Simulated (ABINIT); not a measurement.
Geometry relaxation of LaP (part 2 of 2)

LaP (Fm-3m, 2 atoms in the cell); Kohn-Sham DFT of a periodic cell, PBEsol, PseudoDojo NC SR PBEsol v0.4.1 standard, no spin polarisation (ABINIT 10.8.3); cutoff 1496.63 eV, 6×6×6 k-mesh, fermi-dirac of 0.05 eV. The structure derives from an entry of the Crystallography Open Database.

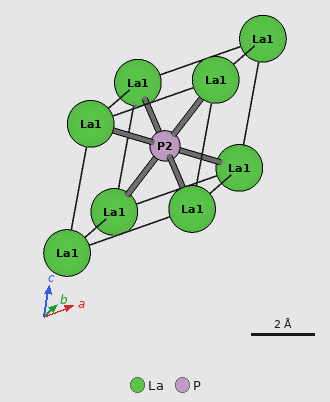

Fig. 1: The geometry at step 2 of the log (ball-and-stick view of the cell of the calculation, seen slightly off an axis; atoms are numbered from 1 in the order of the input).

## The program's output, continued
```
---SELF-CONSISTENT-FIELD CONVERGENCE--------------------------------------------

--- !BeginCycle
iteration_state: {dtset: 1, itime: 3, icycle: 1, }
solver: {iscf: 7, nstep: 80, nline: 4, wfoptalg: 0, }
tolerances: {tolvrs: 1.00E-12, }
...

     iter   Etot(hartree)      deltaE(h)  residm     vres2
 ETOT  1  -42.147782858158    -4.215E+01 8.808E-03 1.328E+01
 ETOT  2  -42.148193047497    -4.102E-04 7.344E-03 1.267E+00
 ETOT  3  -42.148252012404    -5.896E-05 3.908E-03 1.379E-01
 ETOT  4  -42.148257264585    -5.252E-06 3.062E-03 2.222E-03
 ETOT  5  -42.148257374024    -1.094E-07 1.816E-03 2.505E-05
 ETOT  6  -42.148257385134    -1.111E-08 1.123E-03 1.017E-05
 ETOT  7  -42.148257389793    -4.659E-09 6.218E-04 2.109E-06
 ETOT  8  -42.148257391788    -1.995E-09 4.391E-04 3.726E-07
 ETOT  9  -42.148257392673    -8.841E-10 2.116E-04 2.036E-08
 ETOT 10  -42.148257393065    -3.921E-10 2.243E-04 1.358E-07
 ETOT 11  -42.148257393257    -1.921E-10 8.880E-05 2.183E-08
 ETOT 12  -42.148257393340    -8.305E-11 1.703E-04 5.562E-08
 ETOT 13  -42.148257393383    -4.329E-11 4.997E-05 6.645E-08
 ETOT 14  -42.148257393403    -1.943E-11 1.452E-04 6.321E-08
 ETOT 15  -42.148257393416    -1.292E-11 8.651E-05 2.935E-08
 ETOT 16  -42.148257393420    -4.775E-12 1.262E-04 9.788E-09
 ETOT 17  -42.148257393424    -4.036E-12 1.543E-04 3.126E-09
 ETOT 18  -42.148257393428    -3.951E-12 1.089E-04 1.162E-09
 ETOT 19  -42.148257393425     3.304E-12 1.919E-04 1.264E-09
 ETOT 20  -42.148257393424     7.319E-13 9.348E-05 1.934E-09
 ETOT 21  -42.148257393425    -2.913E-13 3.005E-04 1.412E-08
 ETOT 22  -42.148257393425    -8.171E-13 1.996E-04 4.916E-11
 ETOT 23  -42.148257393425     2.416E-13 3.747E-04 4.513E-11
 ETOT 24  -42.148257393427    -2.004E-12 1.061E-04 6.845E-12
 ETOT 25  -42.148257393427     9.237E-14 4.430E-04 7.934E-11
 ETOT 26  -42.148257393425     2.139E-12 7.530E-05 4.627E-12
 ETOT 27  -42.148257393427    -1.833E-12 3.299E-04 5.336E-14

 At SCF step   27       vres2   =  5.34E-14 < tolvrs=  1.00E-12 =>converged.

 Cartesian components of stress tensor (hartree/bohr^3)
  sigma(1 1)= -1.11065604E-06  sigma(3 2)=  0.00000000E+00
  sigma(2 2)= -1.11065604E-06  sigma(3 1)=  0.00000000E+00
  sigma(3 3)= -1.11065604E-06  sigma(2 1)=  0.00000000E+00

--- !ResultsGS
iteration_state: {dtset: 1, itime: 3, icycle: 1, }
comment   : Summary of ground state results
lattice_vectors:
- [  0.0000000,   5.6479426,   5.6479426, ]
- [  5.6479426,   0.0000000,   5.6479426, ]
- [  5.6479426,   5.6479426,   0.0000000, ]
lattice_lengths: [   7.98740,    7.98740,    7.98740, ]
lattice_angles: [ 60.000,  60.000,  60.000, ] # degrees, (23, 13, 12)
lattice_volume:   3.6033032E+02
convergence: {deltae: -1.833E-12, res2:  5.336E-14, residm:  3.299E-04, diffor: null, }
etotal    :  -4.21482574E+01
entropy   :   0.00000000E+00
fermie    :   2.39857245E-01
cartesian_stress_tensor: # hartree/bohr^3
- [ -1.11065604E-06,   0.00000000E+00,   0.00000000E+00, ]
- [  0.00000000E+00,  -1.11065604E-06,   0.00000000E+00, ]
- [  0.00000000E+00,   0.00000000E+00,  -1.11065604E-06, ]
pressure_GPa:   3.2677E-02
xred      :
- [  0.0000E+00,   0.0000E+00,   0.0000E+00, La]
- [  5.0000E-01,   5.0000E-01,   5.0000E-01,  P]
cartesian_forces: # hartree/bohr
- [ -0.00000000E+00,  -0.00000000E+00,  -0.00000000E+00, ]
- [ -0.00000000E+00,  -0.00000000E+00,  -0.00000000E+00, ]
force_length_stats: {min:   0.00000000E+00, max:   0.00000000E+00, mean:   0.00000000E+00, }
...

 Integrated electronic density in atomic spheres:
 ------------------------------------------------
 Atom  Sphere_radius  Integrated_density
    1        2.00000          6.05551724
    2        2.00000          2.76588792

---OUTPUT-----------------------------------------------------------------------

 Cartesian coordinates (xcart) [bohr]
  0.00000000000000E+00  0.00000000000000E+00  0.00000000000000E+00
  5.64794257158666E+00  5.64794257158666E+00  5.64794257158666E+00
 Reduced coordinates (xred)
  0.00000000000000E+00  0.00000000000000E+00  0.00000000000000E+00
  5.00000000000000E-01  5.00000000000000E-01  5.00000000000000E-01
 Cartesian forces (fcart) [Ha/bohr]; max,rms= 0.00000E+00 0.00000E+00 (free atoms)
 -0.00000000000000E+00 -0.00000000000000E+00 -0.00000000000000E+00
 -0.00000000000000E+00 -0.00000000000000E+00 -0.00000000000000E+00
 Gradient of E wrt nuclear positions in reduced coordinates (gred)
  0.00000000000000E+00  0.00000000000000E+00  0.00000000000000E+00
  0.00000000000000E+00  0.00000000000000E+00  0.00000000000000E+00
 Scale of Primitive Cell (acell) [bohr]
  7.98739698424223E+00  7.98739698424223E+00  7.98739698424223E+00
 Real space primitive translations (rprimd) [bohr]
  0.00000000000000E+00  5.64794257158666E+00  5.64794257158666E+00
  5.64794257158666E+00  0.00000000000000E+00  5.64794257158666E+00
  5.64794257158666E+00  5.64794257158666E+00  0.00000000000000E+00
 Unitary Cell Volume (ucvol) [Bohr^3]=  3.60330323930529E+02
 Angles (23,13,12)= [degrees]
  6.00000000000000E+01  6.00000000000000E+01  6.00000000000000E+01
 Lengths [Bohr]
  7.98739698424223E+00  7.98739698424223E+00  7.98739698424223E+00
 Stress tensor in cartesian coordinates (strten) [Ha/bohr^3]
 -1.11065603812695E-06  0.00000000000000E+00  0.00000000000000E+00
  0.00000000000000E+00 -1.11065603812435E-06  0.00000000000000E+00
  0.00000000000000E+00  0.00000000000000E+00 -1.11065603812608E-06
 Total energy (etotal) [Ha]= -4.21482573934267E+01

 Difference of energy with previous step (new-old):
           Absolute (Ha)=-1.52369E-04
           Relative     =-3.61507E-06

--- Iteration: ( 4/50) Internal Cycle: (1/1)
--------------------------------------------------------------------------------

---SELF-CONSISTENT-FIELD CONVERGENCE--------------------------------------------

--- !BeginCycle
iteration_state: {dtset: 1, itime: 4, icycle: 1, }
solver: {iscf: 7, nstep: 80, nline: 4, wfoptalg: 0, }
tolerances: {tolvrs: 1.00E-12, }
...

     iter   Etot(hartree)      deltaE(h)  residm     vres2
 ETOT  1  -42.148257229364    -4.215E+01 2.572E-04 7.077E-03
 ETOT  2  -42.148257445281    -2.159E-07 2.213E-04 6.382E-04
 ETOT  3  -42.148257474819    -2.954E-08 3.614E-05 7.809E-05
 ETOT  4  -42.148257477801    -2.982E-09 1.776E-04 1.093E-06
 ETOT  5  -42.148257477861    -5.954E-11 2.825E-05 1.123E-08
 ETOT  6  -42.148257477865    -4.228E-12 1.266E-04 5.940E-09
 ETOT  7  -42.148257477868    -3.055E-12 2.280E-05 7.164E-10
 ETOT  8  -42.148257477872    -3.915E-12 8.874E-05 2.938E-10
 ETOT  9  -42.148257477871     8.242E-13 1.928E-05 6.204E-11
 ETOT 10  -42.148257477872    -1.073E-12 5.856E-05 3.400E-10
 ETOT 11  -42.148257477872    -2.629E-13 1.721E-05 3.207E-10
 ETOT 12  -42.148257477871     1.819E-12 3.947E-05 3.900E-10
 ETOT 13  -42.148257477872    -1.535E-12 1.652E-05 3.348E-10
 ETOT 14  -42.148257477871     1.450E-12 2.732E-05 3.715E-10
 ETOT 15  -42.148257477874    -3.531E-12 1.588E-05 5.163E-10
 ETOT 16  -42.148257477871     3.212E-12 1.991E-05 5.321E-10
 ETOT 17  -42.148257477872    -8.313E-13 1.526E-05 6.335E-10
 ETOT 18  -42.148257477871     4.050E-13 1.477E-05 1.944E-10
 ETOT 19  -42.148257477870     1.286E-12 1.466E-05 3.810E-10
 ETOT 20  -42.148257477873    -2.586E-12 1.118E-05 4.475E-10
 ETOT 21  -42.148257477873    -1.634E-13 1.407E-05 5.457E-10
 ETOT 22  -42.148257477874    -1.542E-12 1.028E-05 2.055E-10
 ETOT 23  -42.148257477874    -1.421E-14 1.350E-05 1.203E-10
 ETOT 24  -42.148257477872     2.096E-12 9.922E-06 3.327E-12
 ETOT 25  -42.148257477873    -7.887E-13 1.294E-05 1.912E-12
 ETOT 26  -42.148257477871     1.698E-12 9.566E-06 4.657E-13

 At SCF step   26       vres2   =  4.66E-13 < tolvrs=  1.00E-12 =>converged.

 Cartesian components of stress tensor (hartree/bohr^3)
  sigma(1 1)=  1.93768477E-08  sigma(3 2)=  0.00000000E+00
  sigma(2 2)=  1.93768477E-08  sigma(3 1)=  0.00000000E+00
  sigma(3 3)=  1.93768477E-08  sigma(2 1)=  0.00000000E+00

--- !ResultsGS
iteration_state: {dtset: 1, itime: 4, icycle: 1, }
comment   : Summary of ground state results
lattice_vectors:
- [  0.0000000,   5.6487501,   5.6487501, ]
- [  5.6487501,   0.0000000,   5.6487501, ]
- [  5.6487501,   5.6487501,   0.0000000, ]
lattice_lengths: [   7.98854,    7.98854,    7.98854, ]
lattice_angles: [ 60.000,  60.000,  60.000, ] # degrees, (23, 13, 12)
lattice_volume:   3.6048490E+02
convergence: {deltae:  1.698E-12, res2:  4.657E-13, residm:  9.566E-06, diffor: null, }
etotal    :  -4.21482575E+01
entropy   :   0.00000000E+00
fermie    :   2.39716098E-01
cartesian_stress_tensor: # hartree/bohr^3
- [  1.93768477E-08,   0.00000000E+00,   0.00000000E+00, ]
- [  0.00000000E+00,   1.93768477E-08,   0.00000000E+00, ]
- [  0.00000000E+00,   0.00000000E+00,   1.93768477E-08, ]
pressure_GPa:  -5.7009E-04
xred      :
- [  0.0000E+00,   0.0000E+00,   0.0000E+00, La]
- [  5.0000E-01,   5.0000E-01,   5.0000E-01,  P]
cartesian_forces: # hartree/bohr
- [ -0.00000000E+00,  -0.00000000E+00,  -0.00000000E+00, ]
- [ -0.00000000E+00,  -0.00000000E+00,  -0.00000000E+00, ]
force_length_stats: {min:   0.00000000E+00, max:   0.00000000E+00, mean:   0.00000000E+00, }
...

 Integrated electronic density in atomic spheres:
 ------------------------------------------------
 Atom  Sphere_radius  Integrated_density
    1        2.00000          6.05677611
    2        2.00000          2.76652892

---OUTPUT-----------------------------------------------------------------------

 Cartesian coordinates (xcart) [bohr]
  0.00000000000000E+00  0.00000000000000E+00  0.00000000000000E+00
  5.64875010635025E+00  5.64875010635025E+00  5.64875010635025E+00
 Reduced coordinates (xred)
  0.00000000000000E+00  0.00000000000000E+00  0.00000000000000E+00
  5.00000000000000E-01  5.00000000000000E-01  5.00000000000000E-01
 Cartesian forces (fcart) [Ha/bohr]; max,rms= 0.00000E+00 0.00000E+00 (free atoms)
 -0.00000000000000E+00 -0.00000000000000E+00 -0.00000000000000E+00
 -0.00000000000000E+00 -0.00000000000000E+00 -0.00000000000000E+00
 Gradient of E wrt nuclear positions in reduced coordinates (gred)
  0.00000000000000E+00  0.00000000000000E+00  0.00000000000000E+00
  0.00000000000000E+00  0.00000000000000E+00  0.00000000000000E+00
 Scale of Primitive Cell (acell) [bohr]
  7.98853901085699E+00  7.98853901085699E+00  7.98853901085699E+00
 Real space primitive translations (rprimd) [bohr]
  0.00000000000000E+00  5.64875010635025E+00  5.64875010635025E+00
  5.64875010635025E+00  0.00000000000000E+00  5.64875010635025E+00
  5.64875010635025E+00  5.64875010635025E+00  0.00000000000000E+00
 Unitary Cell Volume (ucvol) [Bohr^3]=  3.60484904575627E+02
 Angles (23,13,12)= [degrees]
  6.00000000000000E+01  6.00000000000000E+01  6.00000000000000E+01
 Lengths [Bohr]
  7.98853901085699E+00  7.98853901085699E+00  7.98853901085699E+00
 Stress tensor in cartesian coordinates (strten) [Ha/bohr^3]
  1.93768477435227E-08  0.00000000000000E+00  0.00000000000000E+00
  0.00000000000000E+00  1.93768477409206E-08  0.00000000000000E+00
  0.00000000000000E+00  0.00000000000000E+00  1.93768477417880E-08
 Total energy (etotal) [Ha]= -4.21482574778714E+01

 Difference of energy with previous step (new-old):
           Absolute (Ha)=-8.44447E-08
           Relative     =-2.00352E-09

 At Broyd/MD step   4, gradients are converged :
  max grad (force/stress) = 1.9377E-06 < tolmxf= 2.0000E-05 ha/bohr (free atoms)

================================================================================

 ----iterations are completed or convergence reached----

 Mean square residual over all n,k,spin=   77.571E-09; max=  95.663E-07
 reduced coordinates (array xred) for    2 atoms
       0.000000000000      0.000000000000      0.000000000000
       0.500000000000      0.500000000000      0.500000000000
 rms dE/dt=  0.0000E+00; max dE/dt=  0.0000E+00; dE/dt below (all hartree)
    1       0.000000000000      0.000000000000      0.000000000000
    2       0.000000000000      0.000000000000      0.000000000000

 cartesian coordinates (angstrom) at end:
    1      0.00000000000000     0.00000000000000     0.00000000000000
    2      2.98918982433855     2.98918982433855     2.98918982433855

 cartesian forces (hartree/bohr) at end:
    1     -0.00000000000000    -0.00000000000000    -0.00000000000000
    2     -0.00000000000000    -0.00000000000000    -0.00000000000000
 frms,max,avg= 0.0000000E+00 0.0000000E+00   0.000E+00  0.000E+00  0.000E+00 h/b

 cartesian forces (eV/Angstrom) at end:
    1     -0.00000000000000    -0.00000000000000    -0.00000000000000
    2     -0.00000000000000    -0.00000000000000    -0.00000000000000
 frms,max,avg= 0.0000000E+00 0.0000000E+00   0.000E+00  0.000E+00  0.000E+00 e/A
 length scales=  7.988539010857  7.988539010857  7.988539010857 bohr
              =  4.227352790087  4.227352790087  4.227352790087 angstroms
 Fermi (or HOMO) energy (hartree) =   0.23972   Average Vxc (hartree)=  -0.37284
 Eigenvalues (hartree) for nkpt=  16  k points:
 kpt#   1, nband= 15, wtk=  0.00463, kpt=  0.0000  0.0000  0.0000 (reduced coord)
  -0.92381   -0.31770   -0.31770   -0.31770   -0.09945    0.24291    0.24291    0.24291
   0.30297    0.30297    0.30297    0.33617    0.33617    0.33817    0.36033
      occupation numbers for kpt#   1
   2.00000    2.00000    2.00000    2.00000    2.00000    0.29864    0.29864    0.29864
   0.00000    0.00000    0.00000    0.00000    0.00000    0.00000    0.00000
 prteigrs : prtvol=0 or 1, do not print more k-points.

--- !EnergyTerms
iteration_state     : {dtset: 1, itime: 4, icycle: 1, }
comment             : Components of total free energy in Hartree
kinetic             :  1.10271761315642E+01
hartree             :  4.10182248993962E+00
xc                  : -1.03979927238062E+01
Ewald energy        : -3.49307574814895E+01
psp_core            :  1.61549196304576E+00
local_psp           : -1.83769658314428E+01
non_local_psp       :  4.81309723241241E+00
internal            : -4.21481282197764E+01
'-kT*entropy'       : -1.29258094961474E-04
total_energy        : -4.21482574778714E+01
total_energy_eV     : -1.14691251382542E+03
band_energy         : -2.80877698386104E+00
...

 Cartesian components of stress tensor (hartree/bohr^3)
  sigma(1 1)=  1.93768477E-08  sigma(3 2)=  0.00000000E+00
  sigma(2 2)=  1.93768477E-08  sigma(3 1)=  0.00000000E+00
  sigma(3 3)=  1.93768477E-08  sigma(2 1)=  0.00000000E+00

-Cartesian components of stress tensor (GPa)         [Pressure= -5.7009E-04 GPa]
- sigma(1 1)=  5.70086543E-04  sigma(3 2)=  0.00000000E+00
- sigma(2 2)=  5.70086543E-04  sigma(3 1)=  0.00000000E+00
- sigma(3 3)=  5.70086543E-04  sigma(2 1)=  0.00000000E+00

== END DATASET(S) ==============================================================
================================================================================

 -outvars: echo values of variables after computation  --------
            acell      7.9885390109E+00  7.9885390109E+00  7.9885390109E+00 Bohr
           etotal     -4.2148257478E+01
            fcart     -0.0000000000E+00 -0.0000000000E+00 -0.0000000000E+00
                      -0.0000000000E+00 -0.0000000000E+00 -0.0000000000E+00
            rprim      0.0000000000E+00  7.0710678119E-01  7.0710678119E-01
                       7.0710678119E-01  0.0000000000E+00  7.0710678119E-01
                       7.0710678119E-01  7.0710678119E-01  0.0000000000E+00
           strten      1.9376847744E-08  1.9376847741E-08  1.9376847742E-08
                       0.0000000000E+00  0.0000000000E+00  0.0000000000E+00
           xangst      0.0000000000E+00  0.0000000000E+00  0.0000000000E+00
                       2.9891898243E+00  2.9891898243E+00  2.9891898243E+00
             xred      0.0000000000E+00  0.0000000000E+00  0.0000000000E+00
                       5.0000000000E-01  5.0000000000E-01  5.0000000000E-01
 Calculation completed.
```

## Trajectory as extended XYZ (Å, eV, eV/Å), 4 frames, from step=0 to step=3
```
2
Lattice="0.0000 3.0125 3.0125 3.0125 0.0000 3.0125 3.0125 3.0125 0.0000" Properties=species:S:1:pos:R:3:forces:R:3 step=0 energy=-1146.90558
La    0.0000    0.0000    0.0000    0.0000   0.0000   0.0000
P     3.0125    3.0125    3.0125    0.0000   0.0000   0.0000
2
Lattice="0.0000 3.0072 3.0072 3.0072 0.0000 3.0072 3.0072 3.0072 0.0000" Properties=species:S:1:pos:R:3:forces:R:3 step=1 energy=-1146.90837
La    0.0000    0.0000    0.0000    0.0000   0.0000   0.0000
P     3.0072    3.0072    3.0072    0.0000   0.0000   0.0000
2
Lattice="0.0000 2.9888 2.9888 2.9888 0.0000 2.9888 2.9888 2.9888 0.0000" Properties=species:S:1:pos:R:3:forces:R:3 step=2 energy=-1146.91251
La    0.0000    0.0000    0.0000    0.0000   0.0000   0.0000
P     2.9888    2.9888    2.9888    0.0000   0.0000   0.0000
2
Lattice="0.0000 2.9892 2.9892 2.9892 0.0000 2.9892 2.9892 2.9892 0.0000" Properties=species:S:1:pos:R:3:forces:R:3 step=3 energy=-1146.91251
La    0.0000    0.0000    0.0000    0.0000   0.0000   0.0000
P     2.9892    2.9892    2.9892    0.0000   0.0000   0.0000
```

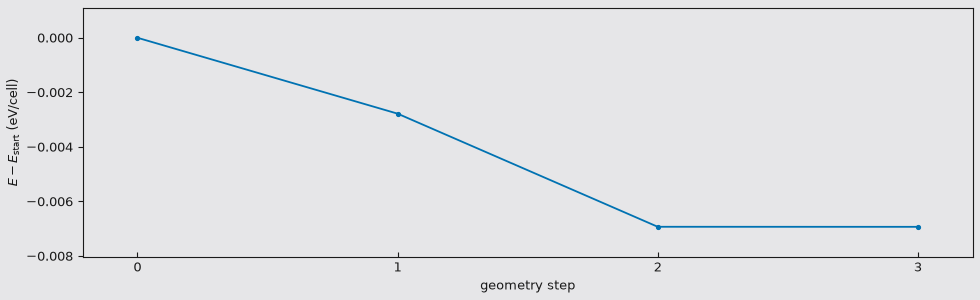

Fig. 2: Progress of the relaxation, step by step (steps are counted from 0).

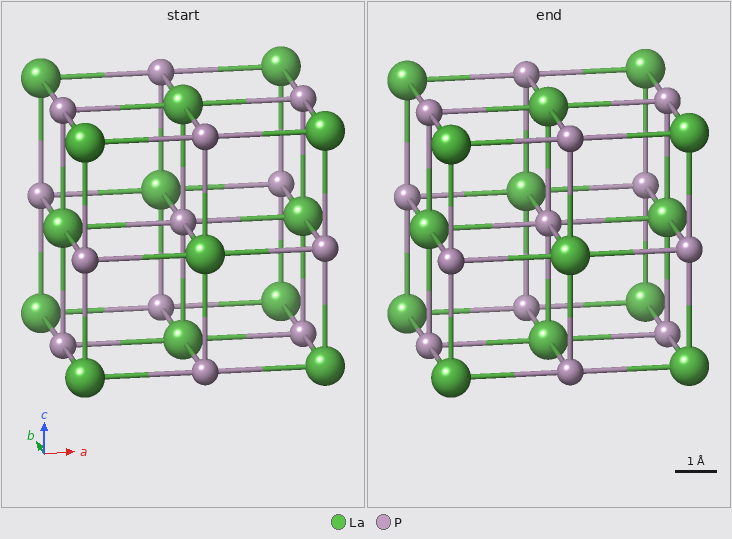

Fig. 3: Before (left) and after (right) the relaxation, at one scale (ball-and-stick view of the cell 4 times as large as that of the calculation, set on its symmetry axes, seen slightly off an axis). The energy falls by 6.9 meV per cell of the calculation in 3 geometry steps. All forces vanish by symmetry, so only the cell relaxes. The atoms keep their places relative to the cell (all moves are under 0.005 Å). The volume changes by −2.3 %, with a = b = c 6.025 → 5.978 Å (−0.8 %). Among the contacts that change: La1–P2 3.013 → 2.989 Å. The space group stays Fm-3m (No. 225). (Atoms are counted from 1 in the order of the input.)

The run was set up as follows.

## Input
```
pp_dirpath "./"
pseudos "La.upf, P.upf"

acell 3*1.0
rprim
     0.0000000000     5.6927999504     5.6927999504
     5.6927999504     0.0000000000     5.6927999504
     5.6927999504     5.6927999504     0.0000000000
ntypat 2
znucl 57 15
natom 2
typat 1 2
chkprim 0
chksymtnons 0
tolsym 1.0e-6
xred
            0.0            0.0            0.0
            1/2            1/2            1/2

ecut 1496.626244 eV
ecutsm 0.5

kptopt 1
ngkpt 6 6 6
nshiftk 1
shiftk 0.0 0.0 0.0

ixc -116133

nband 15
occopt 3
tsmear 0.00183747

nstep 80
tolvrs 1.0e-12

iomode 3
prteig 0
prtebands 0
prtwf 0
prtden 0

ionmov 2
optcell 2
ntime 50
tolmxf 2.0e-5
dilatmx 1.08
```

Command:
```bash
mpirun --bind-to none -np 4 abinit run.abi > log 2>&1
```

## Summary

| quantity | value |
| --- | --- |
| outcome | converged |
| space group (tolerance 0.01 Å) | Fm-3m (225) |
| electrons treated | 16 |
| free energy | −1146.9125 eV |
| Fermi energy | 6.523 eV |
| gap on the k-point mesh | none (metallic) |
| pressure | 0.00 GPa |
| final volume | 53.42 Å³ |
| largest force (length of the vector) at the end | under 0.001 eV/Å |
| final cell | a = 4.227 Å, b = 4.227 Å, c = 4.227 Å, α = 60.00°, β = 60.00°, γ = 60.00° |
| hardware | 4 threads of Arm Neoverse V2, 112 GiB of memory available, shared host |
| wall time | 4 min (CPU time 16 min) |
| peak memory | 0.52 GiB |
